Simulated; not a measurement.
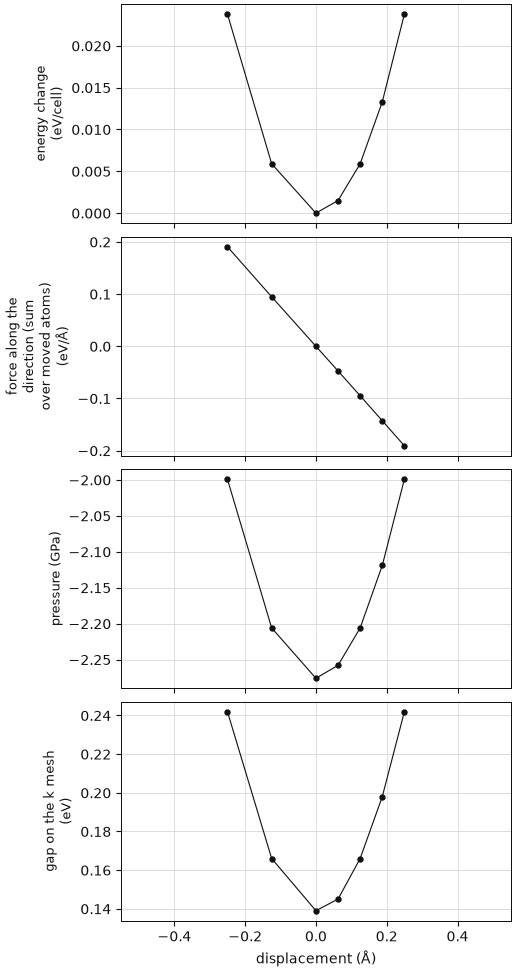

The plot gives the computed energy change, force along the direction (sum over moved atoms), pressure and gap on the k mesh against displacement for RbAu, space group Pm-3m (No. 221).

Structure:
```yaml
crystal:
  lattice:
    - [4.09800, 0.00000, 0.00000]
    - [0.00000, 4.09800, 0.00000]
    - [0.00000, 0.00000, 4.09800]
  atoms:
    - { symbol: Rb, position: [0.50000, 0.50000, 0.50000] }
    - { symbol: Au, position: [0.00000, 0.00000, 0.00000] }
```

Calculation: all atoms of one element of a crystal moved along a line, all else fixed, by plane-wave density functional theory with PAW datasets, free energies less that of the undisturbed cell, pressure positive in compression; scalar-relativistic. Level: LDA, no spin polarisation.

- wave cutoff: 420 eV
- k mesh: 8×8×8
- occupations: Gaussian
- smearing width: 0.03 eV
- k shift: (0, 0, 0) (mesh steps)
- start: as given
- moved element: Au
- direction: (0, 1, 0) (Cartesian unit vector)

The points at displacement −0.375, −0.125, 0.25 and 0.5 follow from computed ones by symmetry.

The points at displacement −0.5000 Å, −0.3750 Å, 0.3125 Å, 0.3750 Å, 0.4375 Å and 0.5000 Å are left out of the plot. What values does the calculation give there?

```
displacement (Å)  energy change (eV/cell)  force along the direction (sum over moved atoms) (eV/Å)  pressure (GPa)  gap on the k mesh (eV)
         -0.5000                   0.0958                                                   0.3848          -1.198                   0.494
         -0.3750                   0.0537                                                   0.2877          -1.660                   0.355
          0.3125                   0.0372                                                  -0.2391          -1.845                   0.295
          0.3750                   0.0537                                                  -0.2877          -1.660                   0.355
          0.4375                   0.0732                                                  -0.3362          -1.444                   0.423
          0.5000                   0.0958                                                  -0.3848          -1.198                   0.494
```

Caveats: reference crystal is not relaxed.

Time and hardware: 9 of the runs behind this (LDA single point; inputs of 2 atoms) took 3.2 to 5.7 s of wall time each (median 3.6 s), on one thread of Arm Neoverse V1 or Intel Xeon 6975P-C (Granite Rapids). Launch command: `dft run input.yaml --threads 1 --pin off --max-ram 2560MiB --backend cpu --events-out ev --progress --plain --runs-dir out`. The hosts were shared with other jobs. The program was a development build.
